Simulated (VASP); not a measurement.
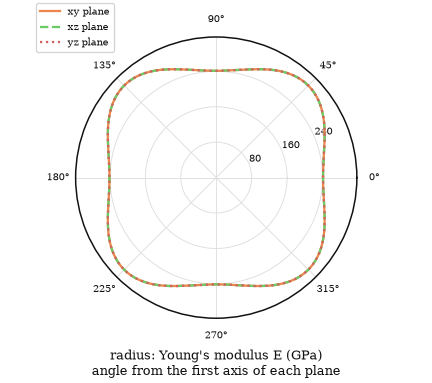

The plot gives the computed Young's modulus as a function of direction in the xy, xz and yz planes.

Calculation (VASP 6.6.1): plane-wave DFT, no spin polarisation; elastic constants in Voigt order on the axes of the given cell. Level: PBE.

Q: For which of these solids was it computed?
A. CuCl, P6_3mc (No. 186), 20.0 Å³/atom
B. CuO, F-43m (No. 216), 11.6 Å³/atom
C. BAs, F-43m (No. 216), 14.0 Å³/atom

A: C, BAs: E along x, y, z: 241, 241, 241 GPa. The others give: CuO, E along x, y, z: 22.1, 22.1, 22.1 GPa; CuCl, E along x, y, z: 29.9, 29.9, 48.7 GPa.

Time and hardware: 3 timed runs behind this (PBE elastic-constant) took 4.3 to 12 min of wall time each, on one MPI rank of Intel Xeon 6975P-C (Granite Rapids) or Intel Xeon Platinum 8259CL (Skylake/Cascade Lake). Shared hosts.
